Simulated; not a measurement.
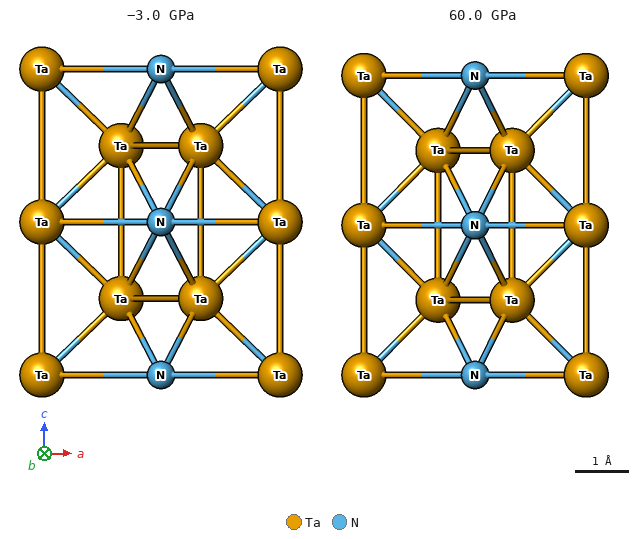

Crystalline TaN (set up in P6/mmm), relaxed (cell and atoms) at several target pressures. The picture shows the first and the last member. Style: ball-and-stick. Shown: the cell of the calculation, repeated 1 × 1 × 2 with one cell outlined, along the b axis.

Computed with an electronic-structure code: DFT PBEsol, scalar-relativistic, plane waves, PAW. Settings: plane-wave cutoff 420 eV; k-point mesh 12 × 12 × 12; occupations gaussian; smearing width 0.1 eV; no spin polarisation; cell and atoms relaxed; force threshold 0.008 eV/Å.

| pressure (GPa) | volume (Å³/atom) | a (Å) | c (Å) |
| --- | --- | --- | --- |
| −3.0 | 11.472 | 5.228 | 2.908 |
| 0.0 | 11.355 | 5.205 | 2.904 |
| 3.0 | 11.243 | 5.183 | 2.899 |
| 8.0 | 11.069 | 5.149 | 2.893 |
| 15.0 | 10.847 | 5.104 | 2.884 |
| 30.0 | ? | ? | ? |
| 60.0 | 9.788 | 4.881 | 2.847 |

> One row is withheld. What does the calculation give there?

Murnaghan's form V = V₀(1 + B′P/B₀)^(−1/B′), with V₀ = 11.355 Å³ from the row at zero pressure, fits the other rows with B₀ = 299 GPa and B′ = 3.87 (largest miss 0.001 Å³). At 30.0 GPa it gives 11.355 × (1 + 3.87 × 30.0/299)^(−1/3.87) = 10.432 Å³ per atom. The calculation gives 10.434 Å³/atom (a = 5.020 Å, c = 2.869 Å). The estimate is 0.002 Å³/atom too low. From the first member to the last: Ta–Ta 3.018 → 2.818 Å, Ta–Ta 3.350 → 3.157 Å, N–Ta 2.614 → 2.440 Å.

The whole series:

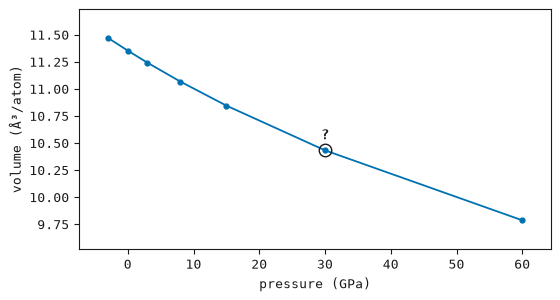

Whether another phase lies lower wasn't checked.

Run times: 7 of the runs behind this (inputs of 6 atoms) needed 1.9 to 5.1 min of wall time each (median 3.1 min), on one thread of Intel Xeon at 2.5 GHz (Skylake/Cascade Lake). Of these: PBEsol cell relaxation, 5.1 min. Launch command: `dft run input.yaml --threads 1 --pin off --max-ram 2560MiB --backend cpu --events-out ev --progress --plain --runs-dir out`. The hosts were shared with other jobs. The program was a development build.
